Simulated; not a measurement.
The cell of Mg2B2O5 (P-1). Origin of the cell: a calculation's input that goes back to an entry of the Crystallography Open Database (an earlier step may have relaxed or displaced it).

```xyz
18
Lattice="3.1636 0.0000 0.0000 -0.1991 6.2119 0.0000 -0.1224 -2.3627 9.0081" Properties=species:S:1:pos:R:3 pbc="T T T"
Mg    0.6556    2.0668    0.9219
Mg    2.1865    1.7824    8.0862
Mg    2.2328    0.4715    3.2101
Mg    0.6093    3.3777    5.7980
B     0.8763    5.0641    1.5255
B     1.9658   -1.2149    7.4826
B     2.0352    3.3921    3.2082
B     0.8069    0.4571    5.7999
O     0.6929    4.1975    0.4823
O     2.1492   -0.3483    8.5258
O     2.2191    3.3101    4.5426
O     0.6230    0.5391    4.4655
O     2.2206    2.3517    2.3268
O     0.6215    1.4975    6.6813
O     1.5907    4.6463    2.6971
O     1.2514   -0.7971    6.3110
O     0.6819    0.1517    1.6317
O     2.1602    3.6975    7.3765
```

At each point the valence sum V of a Mg2+ ion is computed from the anions within 5 Å (s = exp((R0 − d)/b), R0 fitted to published crystal structures with b = 0.37 Å; R0: Mg2+–O 1.677 Å). Points too close to the other cations are excluded (2.1 Å from B). The other Mg2+ ions are ignored. This is an empirical screen for pathways, not an energy calculation.

Along which directions could Mg2+ move by this screen (counting the regions that come within 0.6 Å of a Mg site)?

From a mismatch of about 0.35 v.u. the regions form one-dimensional channels along [100]. From a mismatch of about 0.85 v.u. the regions form a two-dimensional network in layers parallel to (001). From a mismatch of about 1.05 v.u. the regions form a three-dimensional network. These are grid estimates, good to about 0.1 v.u.

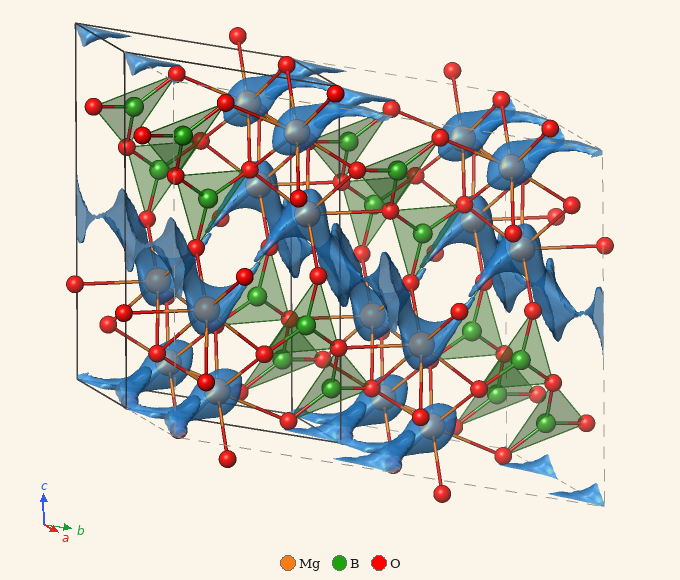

Bond-valence mismatch map for Mg2+ in Mg$_{2}$B$_{2}$O$_{5}$ in space group P-1: the blue surface encloses the points where |V − 2| < 0.4 v.u. (2×2×1 cells, view slightly off an axis). Pale faces close the region where the drawn box cuts it. At this level they form one-dimensional channels along [100].

What is the valence sum at the Mg sites themselves?

Between 1.88 and 1.89 v.u., against the formal 2.

Cost: the PBE single point behind this (18 atoms in its input) took 90 s on 4 threads of Arm Neoverse V1. The command was `dft run input.yaml --threads 4 --pin off --max-ram 9216MiB --backend cpu --events-out ev --progress --plain --runs-dir out`. The host was shared, and the program was a development build.
